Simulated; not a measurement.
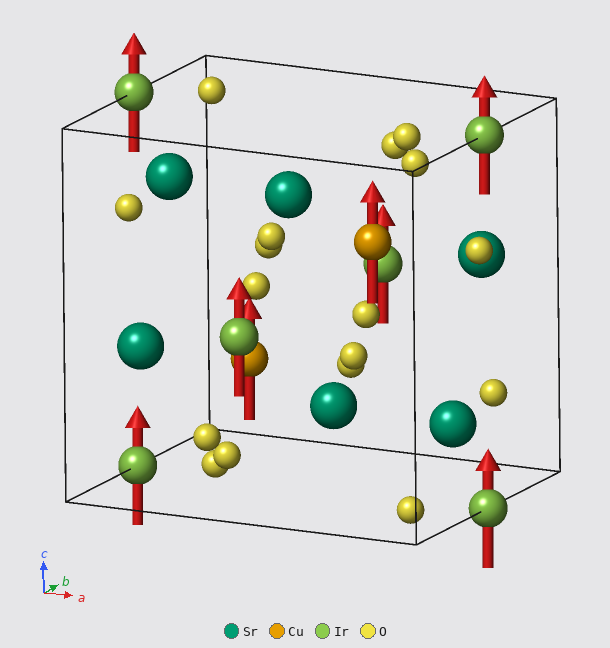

The crystal in a spheres-only representation, seen slightly off an axis. One simulation cell is framed, with atoms on its boundary repeated. Arrows are the site magnetic moments above 0.25 μB (those induced on non-metal atoms are left out); longer means larger, and red and blue are up and down (without spin-orbit coupling the axis itself is arbitrary).

This is the state reached for Sr₃CuIrO₆. Level of theory and settings: DFT PBE, scalar-relativistic, plane waves, PAW, E_cut = 420 eV, 6×6×6 k-mesh, Gaussian smearing of 0.1 eV, collinear spins.

> Characterise the magnetic order.

Ferromagnetic (within this cell). Site moments: 2 Cu +0.5 μB and 2 Ir +0.4 μB. The net spin moment of the whole cell is 3.6 μB, including what lies between the atoms and on sites without an arrow.

Starting structure: a structure as deposited in the Crystallography Open Database. Earlier steps of the study may have refined or changed the cell and positions. It went into a calculation with the program.

Timing: the PBE single point behind this (22 atoms in its input) needed 3.3 min (wall time) on 4 threads of Intel Xeon 6975P-C (Granite Rapids), with a peak memory of 3.5 GiB. The host was shared, and the program was a development build.
